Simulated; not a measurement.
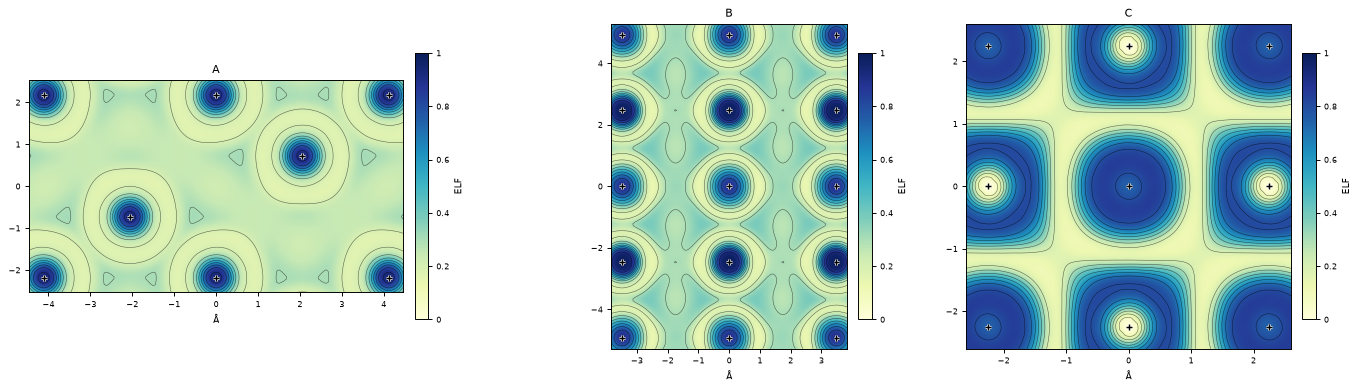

The ELF of 3 systems, each on a plane through atoms (crosses mark nuclei in the plane).

Computed with DFT PBEsol, scalar-relativistic, plane waves, PAW.

System 1: Cu, the (110) plane of the conventional cell. Space group P6₃/mmc; a cell that goes back to a database of computed crystals (as listed there, or changed since), not necessarily the ambient phase; computed without spin polarisation.

```
Cu
1.0
     2.51980    0.00000    0.00000
    -1.25990    2.18221    0.00000
     0.00000    0.00000    8.23525
Cu
4
Direct
  0.00000 0.00000 0.00000
  0.33333 0.66667 0.25000
  0.00000 0.00000 0.50000
  0.66667 0.33333 0.75000
```

System 2: FeCo3, the (110) plane of the conventional cell. Space group Pm-3m; a cell that goes back to a database of computed crystals (as listed there, or changed since), not necessarily the ambient phase; spin-polarised.

```
Fe Co
1.0
     3.48765    0.00000    0.00000
     0.00000    3.48765    0.00000
     0.00000    0.00000    3.48765
Fe Co
1 3
Cartesian
  0.0000 0.0000 0.0000
  1.7438 1.7438 0.0000
  1.7438 0.0000 1.7438
  0.0000 1.7438 1.7438
```

System 3: HfN, the (100) plane of the conventional cell. Space group Fm-3m; a cell that goes back to a database of computed crystals (as listed there, or changed since), not necessarily the ambient phase; computed without spin polarisation.

```
CELL_PARAMETERS angstrom
4.50174 0.00000 0.00000
0.00000 4.50174 0.00000
0.00000 0.00000 4.50174
ATOMIC_POSITIONS crystal
Hf 0.00000 0.00000 0.00000
Hf 0.50000 0.50000 0.00000
Hf 0.50000 0.00000 0.50000
Hf 0.00000 0.50000 0.50000
N 0.50000 0.00000 0.00000
N 0.00000 0.50000 0.00000
N 0.00000 0.00000 0.50000
N 0.50000 0.50000 0.50000
```

Question: Match each panel to its system.

Answer: Panel A is system 1, Cu: the plane holds Cu. Cu–Cu (2.52 Å): the ELF is about 0.20 at the midpoint (no shared electron pair shows on this line). Panel B is system 2, FeCo3: the plane holds Fe and Co. Fe–Co (2.47 Å): the ELF is about 0.25 at the midpoint; no shared electron pair shows on this line. Panel C is system 3, HfN: the plane holds Hf and N. Hf–N (2.25 Å): the ELF peaks at about 0.80 in the valence shell of N, 0.6 Å from its nucleus, and drops to about 0.15 between the two atoms; no localised pair shows between them.

Run times: 3 timed runs behind this (inputs of 2 to 4 atoms) took 22 to 53 s of wall time each, on one thread of various AMD EPYC and Arm Neoverse processors. Launch command: `dft run input.yaml --threads 1 --pin off --max-ram 2560MiB --backend cpu --events-out ev --progress --plain --runs-dir out`. The hosts were shared, so the times are rough. The program was a development build.
